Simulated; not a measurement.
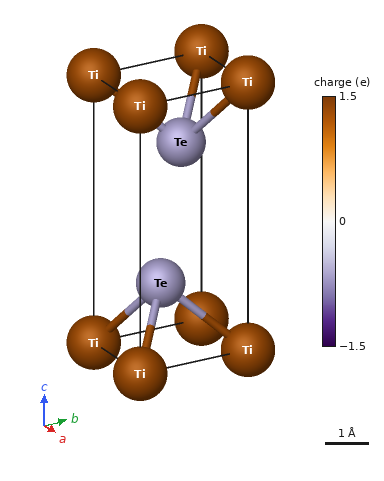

View slightly off an axis, drawn as a ball-and-stick model. Lines trace the edges of the simulation cell. The atoms of this TiTe2 cell are coloured by their Bader charge.

All computed values are from DFT PBE+D3(BJ), scalar-relativistic, plane waves, PAW. Settings: a cutoff energy of 420 eV, Brillouin-zone sampling on a 15×15×8 mesh, Gaussian smearing of 0.1 eV, no spin polarisation.

### Which atoms are positive and which negative?

Most positive: Ti; most negative: Te. Charges: about Ti +1.3 e; Te -0.7 e.

The cell started as a structure as deposited in the Crystallography Open Database. Earlier steps of the study may have refined or changed the cell and positions. The program was used for an electronic-structure calculation on it.

Run time: a run of the PBE+D3(BJ) single point behind this (3 atoms in its input) needed 89 s (wall time) on one thread of Arm Neoverse V2. The host was shared, so the time is rough. The program was a development build.
